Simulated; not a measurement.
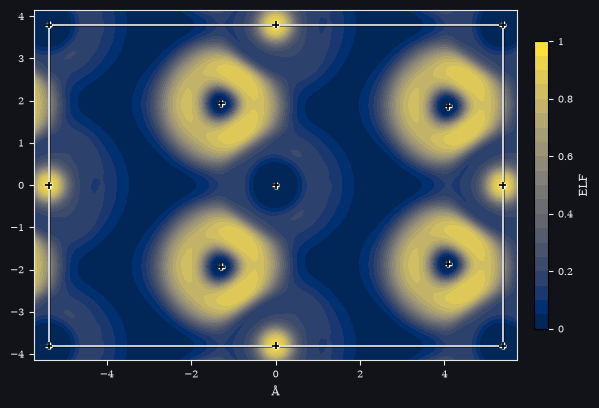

The electron localisation function on a plane through atoms (crosses mark nuclei in the plane).

Method: DFT PBEsol, scalar-relativistic, plane waves, PAW.

Candidates:
A. ZnCuAgSnS4, a = 6.68 Å, b = 6.73 Å, c = 7.81 Å, α = 89.97°, β = 89.98°, γ = 71.09°. Space group P1; a generated structure, not necessarily the stable one; computed without spin polarisation.
B. InGa3As4, a = 8.15 Å, b = 8.16 Å, c = 8.16 Å, α = 59.98°, β = 60.07°, γ = 60.07°. Space group Amm2; a generated structure, not necessarily the stable one.
C. ZnCu2SnS4, a = 5.37 Å, b = 5.37 Å, c = 10.75 Å, α = 90.00°, β = 90.00°, γ = 90.00°. Space group I-4; computed without spin polarisation.

Which system is this?

Answer. Candidate C: ZnCu2SnS4 on the (11̄0) plane of the conventional cell, which holds Zn, Cu and S. Cu–S (2.27 Å): the ELF peaks at about 0.90 in the valence shell of S, 0.8 Å from its nucleus, and is about 0.45 at the midpoint. Zn–S (2.33 Å): the ELF peaks at about 0.90 in the valence shell of S, 0.8 Å from its nucleus, and is about 0.55 at the midpoint.

Run times: 3 timed runs behind this (inputs of 8 to 16 atoms) took 3.1 to 11 min of wall time each, on 4 threads of various Arm Neoverse and Intel Xeon processors. The hosts were shared with other jobs. The program was a development build.
